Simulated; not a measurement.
Start from this file.

```
CELL_PARAMETERS angstrom
3.26752 0.00000 0.00000
-1.63376 2.82976 0.00000
0.00000 0.00000 5.38934
ATOMIC_POSITIONS crystal
In 0.00000 0.00000 0.99503
Ga 0.66667 0.33333 0.49657
N 0.66667 0.33333 0.14773
N 0.00000 0.00000 0.60227
```

> What does this file describe?

Composition: InGaN$_{2}$. It belongs to space group P3m1 (No. 156) and has a primitive hexagonal lattice. With Z = 1, the cell contains 1 In, 1 Ga, 2 N. Each In atom has four N in a distorted tetrahedral arrangement at 2.06 to 2.12 Å around it. The coordination shell of Ga holds four N in a tetrahedral arrangement at 1.88 to 1.97 Å. N takes two kinds of site: 1c with three In and one Ga in a distorted tetrahedral arrangement (2.06 Å to In, 1.88 Å to Ga); 1a with three Ga and one In in a distorted tetrahedral arrangement (1.97 Å to Ga, 2.12 Å to In). The bonds build a three-dimensional framework.

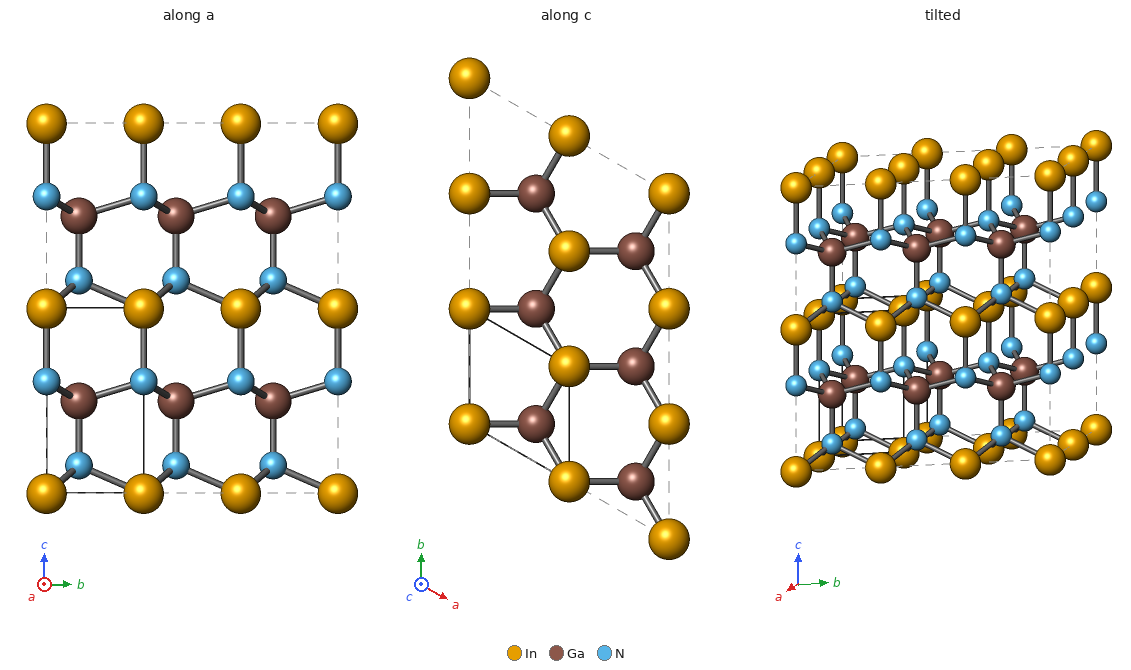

The image is a ball-and-stick drawing of a crystal, viewed along the a axis, along the c axis and slightly off an axis. Shown are 2×3×2 repeats of the conventional unit cell, one of them outlined in solid lines.

The cell started as a structure listed in the Materials Project. The cell was then strained or its atoms displaced on purpose. It was the input of a calculation with the program.

The LDA phonon run behind this needed 3.5 min (wall time) on one thread of AMD EPYC 9R45 (Zen 5), with a peak memory of 1.7 GiB. The command was `dft run input.yaml --threads 1 --pin off --max-ram 3072MiB --backend cpu --events-out ev --progress --plain --runs-dir out`. The host was shared, so the time is rough. The program was a development build.
